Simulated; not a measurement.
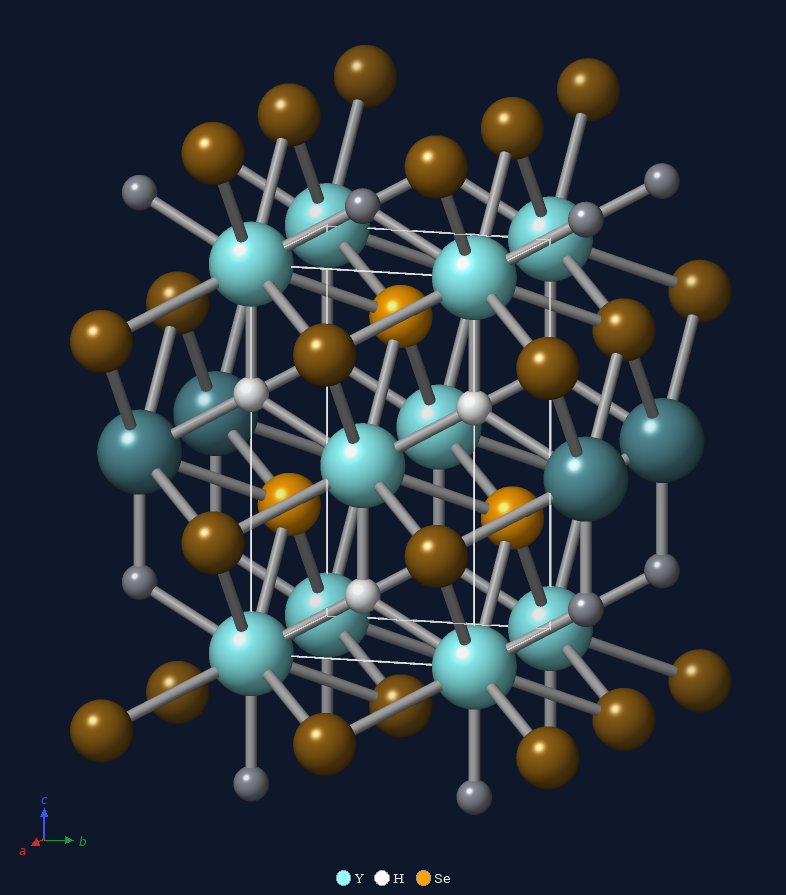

View slightly off an axis, drawn as a ball-and-stick model. Thin lines show the conventional unit cell, with boundary atoms drawn in all their periodic places. Bonded neighbours in the next cells are drawn too, in fainter colours.

YHSe, space group Amm2 (No. 38), a = 3.919 Å, b = 3.968 Å, c = 6.649 Å, α = 90.00°, β = 90.00°, γ = 90.00°. Starting structure: a structure listed in the Materials Project. The cell was then strained or its atoms displaced on purpose. The program was used for an electronic-structure calculation on it.

This one geometry was computed with an electronic-structure code (DFT, plane waves, PAW) at three levels of theory: r2SCAN, HSE06 and PBE. It was relaxed with r2SCAN and then strained.

Question: How does the band gap change with the level of theory?

Answer: PBE: a gap of 1.39 eV, indirect; r2SCAN: a gap of 1.89 eV, indirect; HSE06: a gap of 2.13 eV, indirect.

Question: Collect the results in a table.

Answer:
| level | cutoff (eV) | k-mesh of the run's cell | gap (eV) | pressure (GPa) |
| --- | --- | --- | --- | --- |
| r2SCAN | 500 | 12×12×6 | 1.89 | -2.6 |
| HSE06 | 420 | 6×6×4 | 2.13 | -3.4 |
| PBE | 420 | 12×12×6 | 1.39 | -2.3 |

Gaps are taken on the k-mesh or band path of each run.

Wall times with 3 atoms in the input: PBE single point, 8.4 s; r2SCAN single point, 20 s; HSE06 single point, 74 s. They ran on 4 threads of Arm Neoverse N1. Launch command: `dft run input.yaml --threads 4 --pin off --max-ram 3686MiB --backend cpu --events-out ev --progress --plain --runs-dir out`. Each time covers all that its run computed. The hosts were shared, and the program was a development build.
